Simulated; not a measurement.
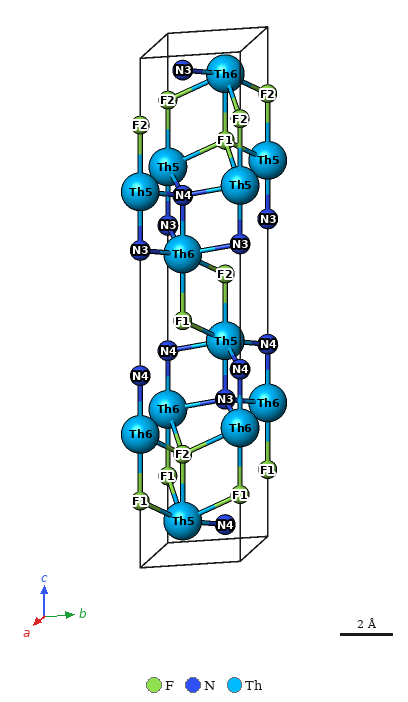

The input geometry of run 1 (ball-and-stick view of the cell 3 times as large as that of the calculation, set on its symmetry axes, seen slightly off an axis; atoms are numbered from 1 in the order of the input).

## What a change does: density-of-states calculation on ThNF

System: ThNF (R-3m, 6 atoms in the cell).
Method of run 1: DFT PBE+U by linear response, scalar-relativistic, plane waves, PAW, no spin polarisation.

The structure derives from a Materials Project entry. Text and figures count atoms from 1; the logs count them from 0 in places.

## Input, run 1
```yaml
crystal:
  lattice:
    - [2.0073429095, 1.1589399692, 6.833338906]
    - [-2.0073429095, 1.1589399692, 6.833338906]
    - [0.0, -2.3178799383, 6.833338906]
  atoms:
    - { symbol: F, position: [0.1311044077, 0.1311044077, 0.1311044077] }
    - { symbol: F, position: [0.8688955923, 0.8688955923, 0.8688955923] }
    - { symbol: "N", position: [0.6229753232, 0.6229753232, 0.6229753232] }
    - { symbol: "N", position: [0.3770246768, 0.3770246768, 0.3770246768] }
    - { symbol: Th, position: [0.7380255924, 0.7380255924, 0.7380255924] }
    - { symbol: Th, position: [0.2619744076, 0.2619744076, 0.2619744076] }
basis:
  ecutwfc: 420
  ecutrho_ratio: 4
kpoints:
  mp_grid: { grid: [6, 6, 6] }
hamiltonian:
  xc: pbe
  hubbard:
    sites: [{ species: Th, l: f, u_eff: linear-response }]
    lr: { qmesh: [2, 2, 2] }
scf:
  occupations: { method: gaussian, width: 0.05 }
output:
  forces: true
  stress: true
  eigenvalues: true
  populations: true
  hubbard: { sites: [{ species: Th, l: f }] }
  dos: { projected: true, de: 0.02 }
  write_density: true
  write_potential: true
  elf: true
  volumetric_format: npy
```

Launched with:
```bash
dft run input.yaml --threads 8 --pin off --max-ram 12288MiB --backend cpu --events-out ev --progress --plain --runs-dir out
```

Hardware: 8 threads of Arm Neoverse V2, 24 GiB of memory available, shared host.

## Output, shortened to warnings, some set-up lines, iterations and results (run 1)
```
Warning: output.stress: scf.convergence.dr2_threshold = 1e-7 eV (the SCF's general default) is looser than the 6e-10 eV advised for a printed stress (1e-10 eV for each atom of the cell: 6). What an SCF threshold leaves in a stress goes as its square root, and in the free energy as the threshold itself, and one threshold admits the most on a small cell: of the crystals measured, under no hybrid …
Basis set: ecut = 420 eV, 1883 PW (Γ), FFT grids on a1−a2, a2, −a2+a3, exchange–correlation on 54×100×54 points (8 copies of the dense FFT grid, shifted against one another)
Symmetry: 12 space group operations
k-points: 32 of 216
Initial density: superposition of atomic densities (chi_scale 0.1, normalization cell, long waves of neutral atoms under a Hubbard term (reshape's long-wave potential 0.53 eV rms, cloud 2.77 Å wide))
[...]
SCF iter   1: F=—  HF=-28895.341484 eV  |F-HF|=—  |Δ(HF+E_count)|=         —  Δρ=4.91e-1  dr2=4.40e2  ethr=1.00e-1  ⟨swp⟩=3.1  Hψ=3237  notcnv=0
SCF iter   2: F=—  HF=-28880.534735 eV  |F-HF|=—  |Δ(HF+E_count)|=    1.48e1  Δρ=3.02e-1  dr2=5.39e1  ethr=1.00e-1  ⟨swp⟩=5.1  Hψ=3242  notcnv=0
SCF iter   3: F=—  HF=-28865.553262 eV  |F-HF|=—  |Δ(HF+E_count)|=    1.50e1  Δρ=1.16e-1  dr2=9.55e0  ethr=1.00e-1  ⟨swp⟩=3.0  Hψ=2358  notcnv=0
SCF iter   4: F=—  HF=-28863.513159 eV  |F-HF|=—  |Δ(HF+E_count)|=    2.04e0  Δρ=2.89e-2  dr2=5.13e-1  ethr=9.12e-4  ⟨swp⟩=7.5  Hψ=6125  notcnv=0  defer=50
SCF iter   5: F=—  HF=-28863.687514 eV  |F-HF|=—  |Δ(HF+E_count)|=   1.74e-1  Δρ=2.96e-2  dr2=1.03e0  ethr=8.88e-4  ⟨swp⟩=6.1  Hψ=3607  notcnv=0  defer=6
[... 19 lines ...]
SCF iter   8: F=—  HF=-28861.917791 eV  |F-HF|=—  |Δ(HF+E_count)|=   1.33e-4  Δρ=2.46e-4  dr2=1.11e-4  ethr=6.57e-6  ⟨swp⟩=2.2  Hψ=1422  notcnv=0  defer=55
SCF iter   9: F=—  HF=-28861.917851 eV  |F-HF|=—  |Δ(HF+E_count)|=   6.02e-5  Δρ=5.44e-5  dr2=9.52e-6  ethr=2.32e-7  ⟨swp⟩=2.4  Hψ=1719  notcnv=0  defer=54
SCF iter  10: F=—  HF=-28861.917856 eV  |F-HF|=—  |Δ(HF+E_count)|=   4.34e-6  Δρ=2.38e-5  dr2=4.61e-7  ethr=1.98e-8  ⟨swp⟩=2.1  Hψ=1587  notcnv=0  defer=53
SCF iter  11: F=-28861.917856 eV  HF=-28861.917856 eV  |F-HF|=1.78e-8  |Δ(HF+E_count)|=   2.26e-7  Δρ=5.23e-6  dr2=3.29e-8  ethr=2.08e-10  ⟨swp⟩=28.3  Hψ=11538  notcnv=0
SCF 2 converged in 11 iterations: F = -28861.917856 eV  dr2 = 3.29e-8
SCF converged after 11 iterations
Free energy (F): -28861.917856 eV
Harris-Foulkes:  -28861.917856 eV  (|F-HF|=1.78e-8)
Internal energy: -28861.917856 eV  (E = F + TS)
E sigma→0 (E₀):  -28861.917856 eV
Fermi energy:    13.278100 eV
--- Per-component energies (eV) ---
  E_band       = -5.316756
  E_kinetic    = 1129.795874
  E_local      = -2194.962689  (includes V_loc(G=0)·N_el)
  E_nonlocal   = 550.670057
  E_hartree    = 742.847190
  E_xc         = -1062.204746
  E_vxc        = -718.032748  (∫ρ·V_xc dr)
  E_hubbard    = 1.395145  (on-site DFT+U / exact-exchange correction)
  E_vhub       = 1.329265  (the Hubbard potential's part of the band-sum identity)
  E_paw        = -24749.693957  (= ΣΔE_a)
  E_vpaw       = -259.818915  (= ΣTr[D̂ρ^β])
  E_aug_tail   = 0.004311  (compensation charges beyond the density's cutoff)
  E_ewald      = -3279.769041
  E_smearing   = -0.000000  (= −TS)
  E_closure    = 0.000000  (closes the sum)
  Σ components = -28861.917856   (vs F -28861.917856, Δ=0.00e0)
--- Forces (eV/Å), atoms counted from 1 ---
  atom   1  F      0.00000000     0.00000000     0.09122036
  atom   2  F     -0.00000000    -0.00000000    -0.09122036
  atom   3  N      0.00000000    -0.00000000    -0.14906499
  atom   4  N     -0.00000000     0.00000000     0.14906499
  atom   5  Th    -0.00000000    -0.00000000    -0.04917371
  atom   6  Th     0.00000000     0.00000000     0.04917371
  max |Σ_I F_I| component: 3.70e-17 eV/Å
--- Stress (GPa, compression-positive) ---
        2.490061       0.000000       0.000000
        0.000000       2.490061      -0.000000
        0.000000      -0.000000       2.075305
  P = ⅓ Tr σ = 2.3518 GPa (23.518 kbar)
Occupation matrices written to [file]
--- Löwdin populations: 6 sites ---
  site symbol       q [e]
     0      F      7.4166
     1      F      7.4166
     2      N      5.5649
     3      N      5.5649
     4     Th     10.9643
     5     Th     10.9643
  spilling = 0.002258 (of n_electrons = 48.000000)
--- Occupation matrices: 2 shells (run DFT+U table (all-electron-ortho-atomic); ε = 8.35e-4) ---
  Th4 f_5F: site group C3v (3m)
  Th4 f_5F -      Tr n = 0.2796  λ = 0.029 0.029 0.035 0.037 0.037 0.039 0.074  [2× z(x2-y2) 0.50 E(1.00) | y(3x2-y2) 0.67 A1(1.00) | 2× xz2 0.50 E(1.00) | x(x2-3y2) 1.00 A2(1.00) | z3 0.67 A1(1.00)]
  Th5 f_5F: site group C3v (3m)
  Th5 f_5F -      Tr n = 0.2796  λ = 0.029 0.029 0.035 0.037 0.037 0.039 0.074  [2× z(x2-y2) 0.50 E(1.00) | y(3x2-y2) 0.67 A1(1.00) | 2× xz2 0.50 E(1.00) | x(x2-3y2) 1.00 A2(1.00) | z3 0.67 A1(1.00)]
  Tr n, λ and their labels are of the run-group-symmetrised matrices; stabiliser: 24 of 24 elements of G0×{1,Θ} (closed), max defect 3.0e-16 at τ = 1.8e-4
```

For run 2 the input was changed thus:
```diff
-    sites: [{ species: Th, l: f, u_eff: linear-response }]
-    lr: { qmesh: [2, 2, 2] }
+    sites: [{ species: Th, l: f, u_eff: self-consistent }]
+    lr: { qmesh: [2, 2, 2], max_cycles: 8 }
```

Predict how the results change.

The total energies belong to different models, so their difference says nothing on which is more stable or more accurate. The pressure goes from 2.35 to 2.13 GPa. On the same kind of shared host run 2 took about 3.6 times as long.

## Output, shortened to warnings, some set-up lines, iterations and results (run 2)
```
Warning: output.stress: scf.convergence.dr2_threshold = 1e-7 eV (the SCF's general default) is looser than the 6e-10 eV advised for a printed stress (1e-10 eV for each atom of the cell: 6). What an SCF threshold leaves in a stress goes as its square root, and in the free energy as the threshold itself, and one threshold admits the most on a small cell: of the crystals measured, under no hybrid …
Basis set: ecut = 420 eV, 1883 PW (Γ), FFT grids on a1−a2, a2, −a2+a3, exchange–correlation on 54×100×54 points (8 copies of the dense FFT grid, shifted against one another)
Symmetry: 12 space group operations
k-points: 32 of 216
Initial density: superposition of atomic densities (chi_scale 0.1, normalization cell, long waves of neutral atoms under a Hubbard term (reshape's long-wave potential 0.53 eV rms, cloud 2.77 Å wide))
[...]
SCF iter   1: F=—  HF=-28895.341484 eV  |F-HF|=—  |Δ(HF+E_count)|=         —  Δρ=4.91e-1  dr2=4.40e2  ethr=1.00e-1  ⟨swp⟩=3.1  Hψ=3237  notcnv=0
SCF iter   2: F=—  HF=-28880.534735 eV  |F-HF|=—  |Δ(HF+E_count)|=    1.48e1  Δρ=3.02e-1  dr2=5.39e1  ethr=1.00e-1  ⟨swp⟩=5.1  Hψ=3242  notcnv=0
SCF iter   3: F=—  HF=-28865.553262 eV  |F-HF|=—  |Δ(HF+E_count)|=    1.50e1  Δρ=1.16e-1  dr2=9.55e0  ethr=1.00e-1  ⟨swp⟩=3.0  Hψ=2358  notcnv=0
SCF iter   4: F=—  HF=-28863.513159 eV  |F-HF|=—  |Δ(HF+E_count)|=    2.04e0  Δρ=2.89e-2  dr2=5.13e-1  ethr=9.12e-4  ⟨swp⟩=7.5  Hψ=6125  notcnv=0  defer=50
SCF iter   5: F=—  HF=-28863.687514 eV  |F-HF|=—  |Δ(HF+E_count)|=   1.74e-1  Δρ=2.96e-2  dr2=1.03e0  ethr=8.88e-4  ⟨swp⟩=6.1  Hψ=3607  notcnv=0  defer=6
[... 55 lines ...]
SCF iter   8: F=—  HF=-28862.046751 eV  |F-HF|=—  |Δ(HF+E_count)|=   1.99e-4  Δρ=2.83e-4  dr2=1.43e-4  ethr=7.22e-6  ⟨swp⟩=2.3  Hψ=1396  notcnv=0  defer=56
SCF iter   9: F=—  HF=-28862.046813 eV  |F-HF|=—  |Δ(HF+E_count)|=   6.17e-5  Δρ=6.12e-5  dr2=1.16e-5  ethr=2.97e-7  ⟨swp⟩=2.3  Hψ=1567  notcnv=0  defer=56
SCF iter  10: F=—  HF=-28862.046811 eV  |F-HF|=—  |Δ(HF+E_count)|=   1.42e-6  Δρ=2.50e-5  dr2=4.99e-7  ethr=2.43e-8  ⟨swp⟩=2.2  Hψ=1609  notcnv=0  defer=55
SCF iter  11: F=-28862.046812 eV  HF=-28862.046812 eV  |F-HF|=2.04e-8  |Δ(HF+E_count)|=   2.80e-7  Δρ=5.19e-6  dr2=3.54e-8  ethr=2.08e-10  ⟨swp⟩=27.9  Hψ=11546  notcnv=0
SCF 5 converged in 11 iterations: F = -28862.046812 eV  dr2 = 3.54e-8
SCF converged after 11 iterations
Free energy (F): -28862.046812 eV
Harris-Foulkes:  -28862.046812 eV  (|F-HF|=2.04e-8)
Internal energy: -28862.046812 eV  (E = F + TS)
E sigma→0 (E₀):  -28862.046812 eV
Fermi energy:    13.260893 eV
--- Per-component energies (eV) ---
  E_band       = -5.382169
  E_kinetic    = 1129.833536
  E_local      = -2195.389978  (includes V_loc(G=0)·N_el)
  E_nonlocal   = 551.072305
  E_hartree    = 742.912055
  E_xc         = -1062.088756
  E_vxc        = -717.895628  (∫ρ·V_xc dr)
  E_hubbard    = 1.292957  (on-site DFT+U / exact-exchange correction)
  E_vhub       = 1.230684  (the Hubbard potential's part of the band-sum identity)
  E_paw        = -24749.914201  (= ΣΔE_a)
  E_vpaw       = -260.065521  (= ΣTr[D̂ρ^β])
  E_aug_tail   = 0.004310  (compensation charges beyond the density's cutoff)
  E_ewald      = -3279.769041
  E_smearing   = -0.000000  (= −TS)
  E_closure    = -0.000000  (closes the sum)
  Σ components = -28862.046812   (vs F -28862.046812, Δ=0.00e0)
--- Forces (eV/Å), atoms counted from 1 ---
  atom   1  F      0.00000000     0.00000000     0.08330023
  atom   2  F     -0.00000000    -0.00000000    -0.08330023
  atom   3  N      0.00000000    -0.00000000    -0.13581619
  atom   4  N     -0.00000000     0.00000000     0.13581619
  atom   5  Th    -0.00000000    -0.00000000    -0.04795203
  atom   6  Th     0.00000000     0.00000000     0.04795203
  max |Σ_I F_I| component: 7.63e-17 eV/Å
--- Stress (GPa, compression-positive) ---
        2.253457       0.000000       0.000000
        0.000000       2.253457      -0.000000
        0.000000      -0.000000       1.871784
  P = ⅓ Tr σ = 2.1262 GPa (21.262 kbar)
Occupation matrices written to [file]
--- Löwdin populations: 6 sites ---
  site symbol       q [e]
     0      F      7.4154
     1      F      7.4154
     2      N      5.5621
     3      N      5.5621
     4     Th     10.9685
     5     Th     10.9685
  spilling = 0.002247 (of n_electrons = 48.000000)
--- Occupation matrices: 2 shells (run DFT+U table (all-electron-ortho-atomic); ε = 8.32e-4) ---
  Th4 f_5F: site group C3v (3m)
  Th4 f_5F -      Tr n = 0.2855  λ = 0.030 0.030 0.036 0.038 0.038 0.040 0.075  [2× z(x2-y2) 0.50 E(1.00) | y(3x2-y2) 0.67 A1(1.00) | 2× xz2 0.50 E(1.00) | x(x2-3y2) 1.00 A2(1.00) | z3 0.67 A1(1.00)]
  Th5 f_5F: site group C3v (3m)
  Th5 f_5F -      Tr n = 0.2855  λ = 0.030 0.030 0.036 0.038 0.038 0.040 0.075  [2× z(x2-y2) 0.50 E(1.00) | y(3x2-y2) 0.67 A1(1.00) | 2× xz2 0.50 E(1.00) | x(x2-3y2) 1.00 A2(1.00) | z3 0.67 A1(1.00)]
  Tr n, λ and their labels are of the run-group-symmetrised matrices; stabiliser: 24 of 24 elements of G0×{1,Θ} (closed), max defect 2.9e-16 at τ = 1.8e-4
```

## The two runs side by side

| quantity | run 1 | run 2 |
| --- | --- | --- |
| outcome | converged | converged |
| free energy per atom (eV) | −4810.3196 | −4810.3411 |
| gap on the mesh (eV) | 2.31 | 2.31 |
| pressure (GPa) | 2.35 | 2.13 |
| largest force (eV/Å) | 0.149 | 0.136 |
| irreducible k-points | 32 | 32 |
| plane waves at Γ | 1883 | 1883 |
| wall time (shared host) | 18 s | 65 s |

For both runs: Warnings: the SCF threshold is looser than advised for the printed stress. Spin–orbit coupling is left out, which matters for Th.
